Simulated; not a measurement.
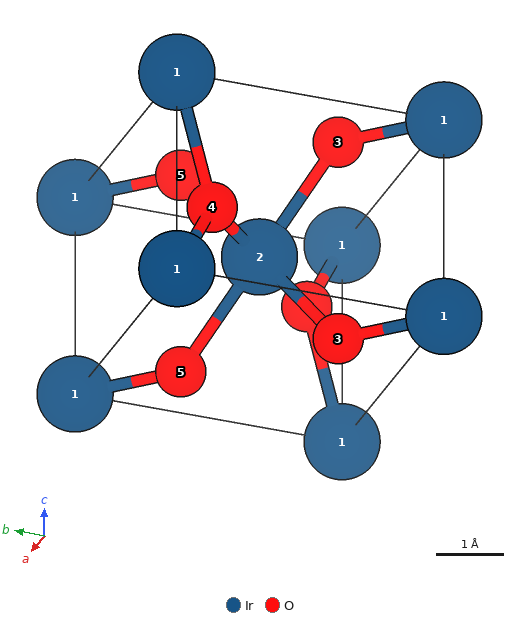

The structure (ball-and-stick view of the cell of the calculation, seen at an oblique angle; atoms are numbered from 1 in the order of the input).

Run report: IrO₂, single-point calculation

The run: single-point calculation of IrO₂ (P4₂/mnm, 6 atoms in the cell). Method and program: DFT PBEsol, scalar-relativistic, plane waves, PAW, PAW set soft_1, no spin polarisation.

The structure derives from an entry of the Crystallography Open Database. Figures and captions count atoms from 1; the log counts them from 0 in places.

The program's output
```
Warning: [file] the record states the generating functional pbe (its physics header spells it `PBE`), which answers neither for hamiltonian.xc's functional nor for the pbesol family's — results may be inconsistent (PPs are generated against a specific XC)
Warning: [file] the record states the generating functional pbe (its physics header spells it `PBE`), which answers neither for hamiltonian.xc's functional nor for the pbesol family's — results may be inconsistent (PPs are generated against a specific XC)
Engine: dft, x86_64-unknown-linux-gnu
Pseudopotentials: kind: paw
Pseudopotential: Ir, paw, valence charge 17, recommended cutoff 420 eV (normal), [file]
Pseudopotential: O, paw, valence charge 6, recommended cutoff 420 eV (normal), [file]
Functional definition: PBEsol
  exchange = pbesol_x
  correlation = pbesol_c
Crystal: 6 atoms, lattice volume = 63.056 Å³
Basis set: ecut = 520 eV, 1673 PW (Γ), exchange–correlation on 72×72×54 points (8 copies of the dense FFT grid, shifted against one another)
Bands: 35, of which v1, the nominal top of the filled ones, is band 29 counted from 1 (28 counted from 0)
Symmetry: 16 space group operations
Space group: P42/mnm (ITA 136), of the structure as read, at distance tolerance 4.0e-5 Å
k-points: 147 of 1200
Non-local potential: Ir, projectors of the file, l = 0: 3, l = 1: 2, l = 2: 2, l = 3: 1
Non-local potential: O, projectors of the file, l = 0: 2, l = 1: 2, l = 2: 1
PAW form: soft (Blöchl's): semilocal exchange-correlation on the pseudo side does not see the compensation charge
PAW frozen core: Ir, regenerated for the run's functional, and the local potential with it (the file was generated under x = pbe(κ = 0.804, μ = 0.2195149727645171), c = pbe(β = 0.06672455060314922))
PAW frozen core: O, regenerated for the run's functional, and the local potential with it (the file was generated under x = pbe(κ = 0.804, μ = 0.2195149727645171), c = pbe(β = 0.06672455060314922))
PAW one-centre angular grid: Ir, 590 points (default); XC on 64 Gauss nodes
PAW one-centre angular grid: O, 110 points (default); XC on 64 Gauss nodes
Initial density: superposition of atomic densities (chi_scale 0.1, normalization cell, long waves kept (reshape's long-wave potential 0.00 eV rms))
Initial wavefunctions: pseudopotential atomic-orbital guess
Functional: x = pbesol(κ = 0.804, μ = 0.12345679012345678), c = pbesol(β = 0.046)
SCF iter   1: F=—  HF=-25836.805540 eV  |F-HF|=—  |Δ(HF+E_count)|=         —  Δρ=8.52e-2  dr2=2.38e0  ethr=3.10e-3  ⟨swp⟩=5.2  Hψ=19313  notcnv=0
preconditioner: auto → Kerker (q_TF=auto, 2.691 Å⁻¹)  [metal: Δε(μ)=0.006 eV  Ē_g=10.938 eV  σ=0.150 eV  W_gap=0.02  n_scr=18 (ndim 8)  ℏωp=30.3 eV  f_vac=0.000  D(μ)=5.51/eV (n_scr^D=64)]
SCF iter   2: F=—  HF=-25836.493473 eV  |F-HF|=—  |Δ(HF+E_count)|=   3.12e-1  Δρ=4.65e-2  dr2=6.68e-1  ethr=3.10e-3  ⟨swp⟩=2.0  Hψ=6959  notcnv=0  defer=68
SCF iter   3: F=—  HF=-25836.395507 eV  |F-HF|=—  |Δ(HF+E_count)|=   9.80e-2  Δρ=6.29e-3  dr2=2.28e-2  ethr=1.15e-3  ⟨swp⟩=2.9  Hψ=9336  notcnv=0  defer=80
SCF iter   4: F=—  HF=-25836.398814 eV  |F-HF|=—  |Δ(HF+E_count)|=   3.31e-3  Δρ=1.83e-3  dr2=2.94e-3  ethr=3.94e-5  ⟨swp⟩=1.0  Hψ=6321  notcnv=0  defer=85
SCF iter   5: F=—  HF=-25836.399680 eV  |F-HF|=—  |Δ(HF+E_count)|=   8.66e-4  Δρ=4.67e-4  dr2=1.46e-4  ethr=5.08e-6  ⟨swp⟩=2.4  Hψ=7816  notcnv=0  defer=85
SCF iter   6: F=—  HF=-25836.399742 eV  |F-HF|=—  |Δ(HF+E_count)|=   6.14e-5  Δρ=1.35e-4  dr2=1.40e-5  ethr=2.51e-7  ⟨swp⟩=2.2  Hψ=6919  notcnv=0  defer=85
SCF iter   7: F=—  HF=-25836.399741 eV  |F-HF|=—  |Δ(HF+E_count)|=   7.83e-7  Δρ=3.52e-5  dr2=7.38e-7  ethr=2.42e-8  ⟨swp⟩=2.1  Hψ=7065  notcnv=0  defer=85
SCF iter   8: F=-25836.399741 eV  HF=-25836.399741 eV  |F-HF|=1.30e-8  |Δ(HF+E_count)|=   3.54e-7  Δρ=7.33e-6  dr2=2.28e-8  ethr=1.72e-10  ⟨swp⟩=12.2  Hψ=35259  notcnv=0
SCF 1 converged in 8 iterations: F = -25836.399741 eV  dr2 = 2.28e-8
  greatest PAW one-centre occupation: 1.000 electrons in one spin orbital (limit 2), on the Ir atom at site 1 (counted from 0), in its partial waves of l = 0
```

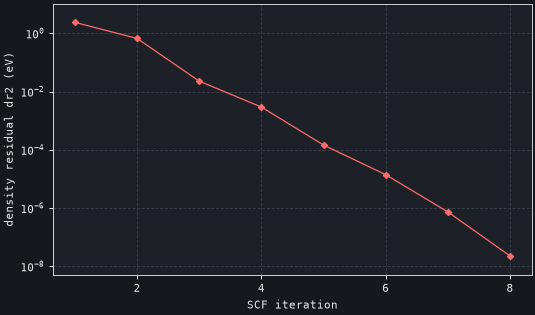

Convergence of the self-consistent field: density residual dr2 against the SCF iteration. The residual falls at every step.

```
SCF converged after 8 iterations
Free energy (F): -25836.399741 eV
Harris-Foulkes:  -25836.399741 eV  (|F-HF|=1.30e-8)
Internal energy: -25836.339639 eV  (E = F + TS)
E sigma→0 (E₀):  -25836.369690 eV
Entropy (-TS):   -0.060102 eV (-10.017 meV/atom)
Fermi energy:    15.045837 eV
--- Per-component energies (eV) ---
  E_band       = -451.299201
  E_kinetic    = 1753.132806
  E_local      = -4439.109579  (includes V_loc(G=0)·N_el)
  E_nonlocal   = 602.697582
  E_hartree    = 1619.927208
  E_xc         = -735.915155
  E_vxc        = -869.174285  (∫ρ·V_xc dr)
  E_paw        = -18888.309510  (= ΣΔE_a)
  E_vpaw       = -738.696734  (= ΣTr[D̂ρ^β])
  E_aug_tail   = 0.001240  (compensation charges beyond the density's cutoff)
  E_ewald      = -5749.436079
  E_core_change = 0.671848  (= ΣΔE_core)
  E_smearing   = -0.060102  (= −TS)
  E_closure    = 0.000000  (closes the sum)
  Σ components = -25836.399741   (vs F -25836.399741, Δ=0.00e0)
--- Forces (eV/Å), atoms counted from 1 ---
  atom   1  Ir     0.00000000    -0.00000000     0.00000000
  atom   2  Ir     0.00000000     0.00000000     0.00000000
  atom   3  O      5.17380777     5.17380777     0.00000000
  atom   4  O     -5.17380777     5.17380777     0.00000000
  atom   5  O     -5.17380777    -5.17380777     0.00000000
  atom   6  O      5.17380777    -5.17380777     0.00000000
  max |Σ_I F_I| component: 8.88e-16 eV/Å
--- Stress (GPa, compression-positive) ---
       46.964594       0.000000       0.000000
        0.000000      46.964594       0.000000
        0.000000       0.000000     -29.431003
  P = ⅓ Tr σ = 21.4994 GPa (214.994 kbar)
--- Band table (eV; the first three rows and the last of 147) ---
  k-point 0: bands = ["-78.7253", "-78.7232", "-36.0788", "-36.0788", "-35.3744", "-35.3475", "-35.3195", "-35.3195", "-6.8133", "-5.5896", "-4.1611", "-4.1611", "4.5872", "4.7638", "5.9940", "6.9165", "6.9165", "8.8504", "10.0164", "10.0164", "10.3164", "11.0289", "11.6432", "11.6432", "12.0497", "12.1221", "12.1613", "12.1613", "14.0455", "15.8383", "16.3980", "17.9452", "17.9452", "18.0847", "22.1678"]
  k-point 1: bands = ["-78.7252", "-78.7232", "-36.0786", "-36.0786", "-35.3771", "-35.3511", "-35.3192", "-35.3192", "-6.7714", "-5.5847", "-4.1791", "-4.1791", "4.6295", "4.8388", "6.0521", "6.9297", "6.9297", "8.6781", "10.0688", "10.0688", "10.2204", "10.6884", "11.2463", "11.2463", "12.1828", "12.2902", "12.5687", "12.5687", "14.0781", "15.9710", "16.3521", "17.8032", "17.8032", "18.2208", "22.4019"]
  k-point 2: bands = ["-78.7249", "-78.7231", "-36.0779", "-36.0779", "-35.3843", "-35.3611", "-35.3182", "-35.3182", "-6.6517", "-5.5761", "-4.2278", "-4.2278", "4.7497", "5.0499", "6.2244", "6.9717", "6.9717", "8.2668", "9.9450", "10.0679", "10.1634", "10.1634", "10.7550", "10.7550", "12.2996", "12.6251", "13.1423", "13.1423", "14.1764", "16.2185", "16.3309", "17.4468", "17.4468", "18.5617", "22.3635"]
  k-point 146: bands = ["-78.7233", "-78.7233", "-36.0763", "-36.0763", "-35.4076", "-35.4076", "-35.3151", "-35.3151", "-5.6452", "-5.6452", "-4.6055", "-4.6055", "5.7536", "5.7536", "6.2742", "6.2742", "7.5811", "7.5811", "9.2289", "9.2289", "9.2772", "9.2772", "11.4769", "11.4769", "12.7686", "12.7686", "14.3271", "14.3271", "14.5750", "14.5750", "15.6606", "15.6606", "18.6098", "18.6098", "23.6244"]
```

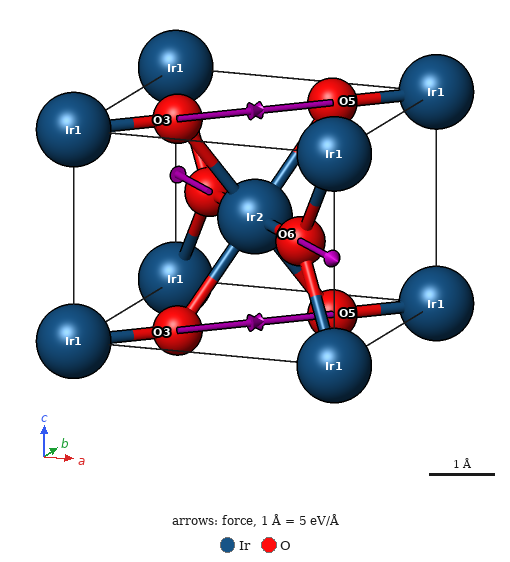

Forces on the atoms as pink arrows (ball-and-stick view of the cell of the calculation, seen slightly off an axis; atoms are numbered from 1 in the order of the input). The largest act on all 4 O atoms (7.32 eV/Å). The geometry is not a stationary point of this energy.

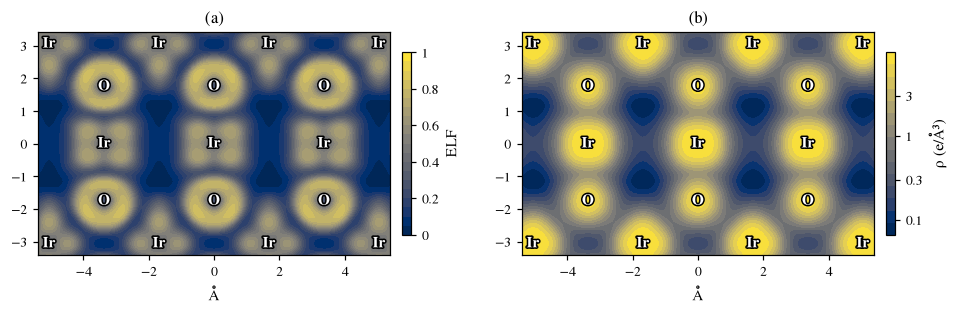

(a) ELF; (b) valence pseudo-density on the (11̄0) plane of the conventional cell. Ir–O (1.75 Å): ρ at the midpoint is about 1.6 e/Å³; the ELF is about 0.25 at the midpoint; no shared pair; the contact is polar. Away from the nuclei the density in this plane falls to 0.07 e/Å³ at its lowest. The strong features right at Ir lie inside the PAW spheres (semicore, d or f shells) and say nothing about bonding. The plotted fields are those of the smooth pseudo-waves, so they aren't physical inside the PAW spheres.

This output came from the following input.

Input
```yaml
crystal:
  lattice:
    - [4.3265030206, 0.0, 0.0]
    - [0.0, 4.3265030206, 0.0]
    - [0.0, 0.0, 3.3686152518]
  atoms:
    - { symbol: Ir, position: [0.0, 0.0, 0.0] }
    - { symbol: Ir, position: [0.5, 0.5, 0.5] }
    - { symbol: O, position: [0.2865797752, 0.2865797752, 0.0] }
    - { symbol: O, position: [0.2134202248, 0.7865797752, 0.5] }
    - { symbol: O, position: [0.7134202248, 0.7134202248, 0.0] }
    - { symbol: O, position: [0.7865797752, 0.2134202248, 0.5] }
basis:
  ecutwfc: 520.0
kpoints:
  mp_grid: { grid: [10, 10, 12] }
hamiltonian:
  xc: pbesol
  pseudopotentials: { kind: paw, paw: { folder: soft_1 } }
scf:
  occupations: { method: gaussian, width: 0.15 }
output:
  forces: true
  stress: true
  eigenvalues: true
  write_density: true
  write_potential: true
  elf: true
  volumetric_format: npy
```

Command:
```bash
dft run input.yaml --threads 4 --pin off --max-ram 8192MiB --backend cpu --events-out ev --progress --plain --runs-dir out
```

Results in brief

```json
{"quantity": "outcome", "value": "converged"}
{"quantity": "space group (tolerance 0.01 Å)", "value": "P4₂/mnm (136)"}
{"quantity": "electrons treated", "value": "58"}
{"quantity": "free energy", "value": "−25836.3997 eV"}
{"quantity": "Fermi energy", "value": "15.046 eV"}
{"quantity": "gap on the k-point mesh", "value": "none (metallic)"}
{"quantity": "pressure", "value": "21.50 GPa"}
{"quantity": "largest force (length of the vector)", "value": "7.317 eV/Å"}
{"quantity": "hardware", "value": "4 threads of AMD EPYC (Zen 3), 32 GiB of memory available, shared host"}
{"quantity": "wall time", "value": "5.4 s (CPU time 20 s)"}
{"quantity": "peak memory", "value": "0.65 GiB"}
```

The program warns: the PAW datasets were made with another functional. Spin–orbit coupling is left out, which matters for Ir.
